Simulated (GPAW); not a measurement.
# Cu (P6_3/mmc) in GPAW: a series of runs

The runs below take Cu through single point, relaxation of cell and atoms, with PBE, PBEsol, PBEsol+D3.

Everything below comes from runs of GPAW 26.7.0. Logs are shortened: lines on timing, memory, paths and dates and some standing lists are left out, and cuts for length are marked. The log counts tension as positive stress, the text compression.

### Step 1. The structure

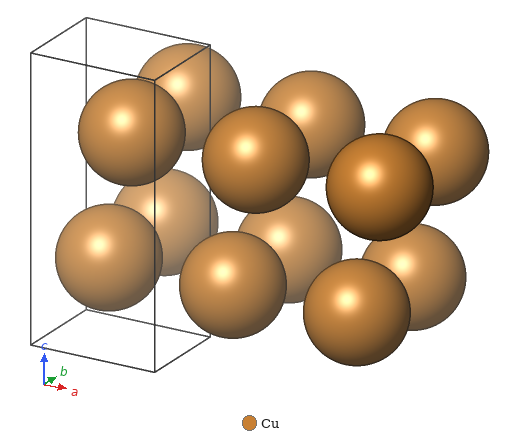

The structure, seen slightly off an axis (copper orange).

This isn't the form of Cu at room conditions, which is fcc.

### Step 2. Single point, PBE

The input, run.py:

```python
from ase.dft.bandgap import bandgap
from ase.io import read, write
from ase.units import GPa
from gpaw import GPAW, PW

atoms = read('POSCAR')

calc = GPAW(mode=PW(400),
            xc='PBE',
            kpts={'size': (10, 10, 5), 'gamma': True},
            occupations={'name': 'fermi-dirac', 'width': 0.05},
            nbands=23,
            maxiter=120,
            txt='gpaw.txt')
atoms.calc = calc
energy = atoms.get_potential_energy()
forces = atoms.get_forces()
stress = atoms.get_stress()
calc.write('gs.gpw')
write('result.traj', atoms)
print(f'Energy: {energy:.6f} eV')
print('Forces (eV/A):')
print(forces.round(4))
print('Stress (GPa):', (stress / GPa).round(3))
print('Fermi level:', round(calc.get_fermi_level(), 4), 'eV')
print(f'Gap: {bandgap(calc)[0]:.4f} eV, direct: {bandgap(calc, direct=True)[0]:.4f} eV')
```

The input, POSCAR:

```
Cu
1.0
    2.5340966698      0.0000000000      0.0000000000
   -1.2670483349      2.1945920917      0.0000000000
    0.0000000000      0.0000000000      4.1125710000
Cu
2
Direct
    0.6666666667      0.3333333333      0.7500000000
    0.3333333333      0.6666666667      0.2500000000
```

Potentials or basis: GPAW PAW data sets (gpaw-data 1.2.1), pw.

The run is started by

```console
$ OMP_NUM_THREADS=1 python run.py
```

gpaw.txt:

```text
__  _  _
 | _ |_)|_||  |
 |__||  | ||/\| - 26.7.0

Input parameters:
  mode=PW(ecut=400.0),
  kpts=MonkhorstPack(size=(10, 10, 5), gamma=True),
  maxiter=120,
  nbands=23,
  occupations=Occupations(name='fermi-dirac', width=0.05),
  xc=XC(name='PBE')

Diagonalizing LCAO Hamiltonian
Converting LCAO to pw mode

          Cu

        Cu

Atoms  # Å, Bohr magnetons
|   | symbol |         x |        y |        z |    initial magnetic moments |
|---|--------|-----------|----------|----------|-----------------------------|
| 0 |     Cu |  1.267048 | 0.731531 | 3.084428 | ( 0.0000,  0.0000,  0.0000) |
| 1 |     Cu | -0.000000 | 1.463061 | 1.028143 | ( 0.0000,  0.0000,  0.0000) |

Unit cell  # Å
| periodic |         x |        y |        z |  lengths |     angles |
|----------|-----------|----------|----------|----------|------------|
|      yes |  2.534097 | 0.000000 | 0.000000 | 2.534097 |  90.000000 |
|      yes | -1.267048 | 2.194592 | 0.000000 | 2.534097 |  90.000000 |
|      yes |  0.000000 | 0.000000 | 4.112571 | 4.112571 | 120.000000 |

Number of symmetries: 12
Symmetry operations  # r_c * U_cc + t_c -> r_c
|    | kind |            matrix            |
|----|------|------------------------------|
|  0 |  σ   |  1, 1, 0,  0,-1, 0,  0, 0, 1 |
|  1 |  S6  |  1, 1, 0, -1, 0, 0,  0, 0,-1 |
|  2 |  E   |  1, 0, 0,  0, 1, 0,  0, 0, 1 |
|  3 |  C2  |  1, 0, 0, -1,-1, 0,  0, 0,-1 |
|  4 |  C2  |  0, 1, 0,  1, 0, 0,  0, 0,-1 |
|  5 |  C3  |  0, 1, 0, -1,-1, 0,  0, 0, 1 |
|  6 |  S6  |  0,-1, 0,  1, 1, 0,  0, 0,-1 |
|  7 |  σ   |  0,-1, 0, -1, 0, 0,  0, 0, 1 |
|  8 |  σ   | -1, 0, 0,  1, 1, 0,  0, 0, 1 |
|  9 |  i   | -1, 0, 0,  0,-1, 0,  0, 0,-1 |
| 10 |  C3  | -1,-1, 0,  1, 0, 0,  0, 0, 1 |
| 11 |  C2  | -1,-1, 0,  0, 1, 0,  0, 0,-1 |

BZ-sampling:
  Number of BZ points: 500
  Number of IBZ points: 58

  Monkhorst-Pack size: [10, 10, 5]
  Monkhorst-Pack shift: [0.05, 0.05, 0.0]

K-points  # in reciprocal-cell coordinates
|     |                                coordinates |     weight |
|-----|--------------------------------------------|------------|
|   0 | (  0.00000000,   0.00000000,   0.00000000) | 0.00200000 |
|   1 | (  0.00000000,   0.00000000,   0.20000000) | 0.00400000 |
|   2 | (  0.00000000,   0.00000000,   0.40000000) | 0.00400000 |
|   3 | (  0.10000000,   0.00000000,  -0.40000000) | 0.01200000 |
|   4 | (  0.10000000,   0.00000000,  -0.20000000) | 0.01200000 |
|   5 | (  0.10000000,   0.00000000,   0.00000000) | 0.01200000 |
|   6 | (  0.10000000,   0.00000000,   0.20000000) | 0.01200000 |
|   7 | (  0.10000000,   0.00000000,   0.40000000) | 0.01200000 |
|   8 | (  0.20000000,  -0.10000000,   0.00000000) | 0.01200000 |
|   9 | (  0.20000000,  -0.10000000,   0.20000000) | 0.02400000 |
| ... |                                            |            |
|  57 | (  0.50000000,   0.50000000,   0.40000000) | 0.01200000 |

Plane wave coefficients: 428
Cutoff: 400.0 eV

Spin-components: 1 (collinear spins)
Bands:           23
Projectors:      12
Spin-degeneracy: 2
Datatype:        complex128

Parallelization:
  kpt:    1
  domain: 1
  band:   1

Density:
  Valence electrons: 22.0
  Components: 1
  Grid points: [12 12 20]
  Charge: 0.0  # |e|

Potential:
  Grid points: [12 12 20]

species:
  Cu:
    name:    Copper
    Z:       29.0
    valence: 11
    core:    18
    charge:  0.0  # [|e|]
    compensation charges:
      type: gauss
      rc: 0.33  # [Å]
      lmax: 2
    cutoffs:
      filter: 2.06  # [Å]
      core: 2.43  # [Å]
    projectors
    | kind |    occ | energy [eV] | rcut [Å] |
    |------|--------|-------------|----------|
    |   4s |  1.000 |      -4.609 |    1.164 |
    |   4p |  0.000 |      -0.698 |    1.164 |
    |   3d | 10.000 |      -5.039 |    1.058 |
    |    s |        |      22.603 |    1.164 |
    |    p |        |      26.513 |    1.164 |
    |    d |        |      22.172 |    1.058 |

    Using partial waves for Cu as LCAO basis

Reference energy: -90042.903682  # eV

eigensolver:
  PPCG
  Converge bands: occupied
  niter=2

density mixing:
  MSR1-Mixer
  Pratt-step length: 0.05
  Maximum mixing coefficient: 0.75
  Old densities: 10
  SVD Regularization: 0.005
  Good broyden scale: 1.0
  Trust region scale: 1.0
  Backstep threshold: 4.0
  History deletion threshold: 6.0
  Fourier metric: weight=20.0, sigma=0.015

occupation numbers:
  Fermi-Dirac:
    width: 0.0500  # eV

poisson solver:
  ecut: 3200.0  # eV

xc functional:
  name: PBE with 2 nearest neighbor stencil

convergence criteria:
- Maximum [total energy] change in last 3 cyles: 0.0005 eV / valence electron
- Maximum integral of absolute [dens]ity change: 0.0001 electrons / valence electron
- Maximum integral of absolute [eigenst]ate change: 4e-08 eV^2 / valence electron
maximum number of iterations: 120

SCF iterations
|iter     | |      energy | eigst |  dens |
|---------|-|-------------|-------|-------|
|iter:   1| |   -8.956755 | -0.33 |       |
|iter:   2| |   -8.206069 | -2.81 | -0.89 |
|iter:   3| |   -7.036017 | -1.89 | -0.98 |
|iter:   4| |   -7.017398 | -4.12 | -1.84 |
|iter:   5| |   -7.003155 | -3.61 | -1.95 |
|iter:   6| |   -7.003169 | -6.59 | -3.58 |
|iter:   7| |   -7.003169c| -6.65 | -3.62 |
|iter:   8| |   -7.003169c| -7.70c| -4.70c|

Converged in 8 steps
Energy contributions relative to reference atoms: (reference = -90042.903682)

Energy contributions:
  Kinetic:         -23.775033
  Coulomb:          18.655226
  Zero:              0.511357
  External:          0.000000
  Xc:               -2.390632
  Entropy:          -0.008175
  Spinorbit:         0.000000
  ----------------------------
  Free energy:      -7.007257
  Extrapolated:     -7.003169

dipole moment: (-0.000000, -0.000001, -0.000001)  # |e|*Ang

Fermi level: 8.485
Eigenvalues  # (at kpt = [0.000, 0.000, 0.000])
| band index |      eig [eV] | occ [0-2] |
|------------|---------------|-----------|
|          0 |        -1.161 |     2.000 |
|        ... |               |           |
|          4 |         5.431 |     2.000 |
|          5 |         5.661 |     2.000 |
|          6 |         5.661 |     2.000 |
|          7 |         5.927 |     2.000 |
|          8 |         5.927 |     2.000 |
|          9 |         6.718 |     2.000 |
[... 8 lines left out ...]
|         18 |        33.004 |     0.000 |
|         19 |        33.494 |     0.000 |
|        ... |               |           |
|         22 |        38.419 |     0.000 |

No gap
No difference between direct/indirect transitions

Forces  # eV/Ang
|        x |       y |        z |
|----------|---------|----------|
|  0.00000 | 0.00000 |  0.00000 |  # Cu   0
| -0.00000 | 0.00000 | -0.00000 |  # Cu   1

Stress tensor  # eV/Ang^3
|         x |         y |         z |
|-----------|-----------|-----------|
| -0.010838 |  0.000000 |  0.000000 |
|  0.000000 | -0.010838 |  0.000000 |
|  0.000000 |  0.000000 | -0.005712 |

# Writing to gs.gpw (mode='')
```

It took 8.6 s on 1 thread of Arm Neoverse V2, shared host; peak memory 0.13 GiB.

These settings aren't checked as converged: the numbers below hold their error.

What came out:

```
Free energy            : -7.0073 eV
Pressure               : 1.5 GPa
Band gap on the k mesh : none (metal or under the smearing width)
```

Caveat: the cutoff is short for stress and forces, so pressures can be off by a GPa or more.

(Continued in part 2 of 2.)
